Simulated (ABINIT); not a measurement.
FePt

```xyz
2
Lattice="2.7235 0.0000 0.0000 0.0000 2.7235 0.0000 0.0000 0.0000 3.7200" Properties=species:S:1:pos:R:3 pbc="T T T"
Pt    1.3618    1.3618    1.8600
Fe    0.0000    0.0000    0.0000
```

Space group P4/mmm; spin-polarised.

Level of theory: Kohn-Sham DFT of a periodic cell, r2SCAN, unnamed-code PAW PBE default generated set, frozen core (ABINIT).

**Predict the valence pseudo-density and spin density between the atoms.**

Fe–Pt (2.68 Å): the density is about 0.35 e/Å³ at the midpoint.
Pt–Pt (2.72 Å): ρ at the midpoint is about 0.42 e/Å³.
Fe–Fe (2.72 Å): the density is about 0.24 e/Å³ at the midpoint.
The largest spin moments sit on Fe: +3.2 μB in one cell of 2 atoms, with smaller moments on other sites: Pt (up to +0.33 μB): parallel main moments, as the calculation's own cell holds one site of this kind. The cell of the calculation (2 atoms) carries 3.5 μB of net spin moment.

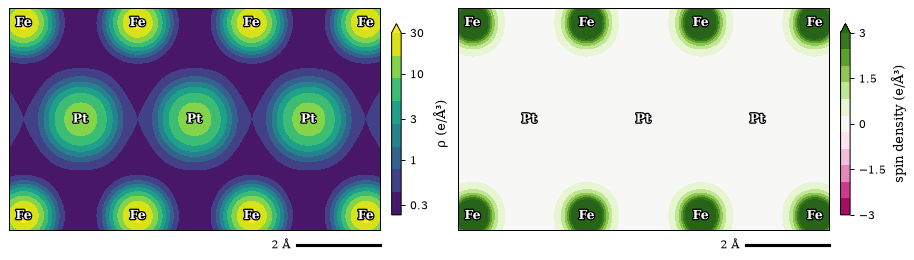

Computed valence pseudo-density and spin density on the (101) plane of the conventional cell, in this order. 

Cost: the r2SCAN band structure behind this (2 atoms in its input) took 2.6 min on 4 MPI ranks of Intel Xeon 6975P-C (Granite Rapids). Command: `mpirun --bind-to none -np 4 abinit run.abi > log 2>&1`. The host was shared, so the time is rough.
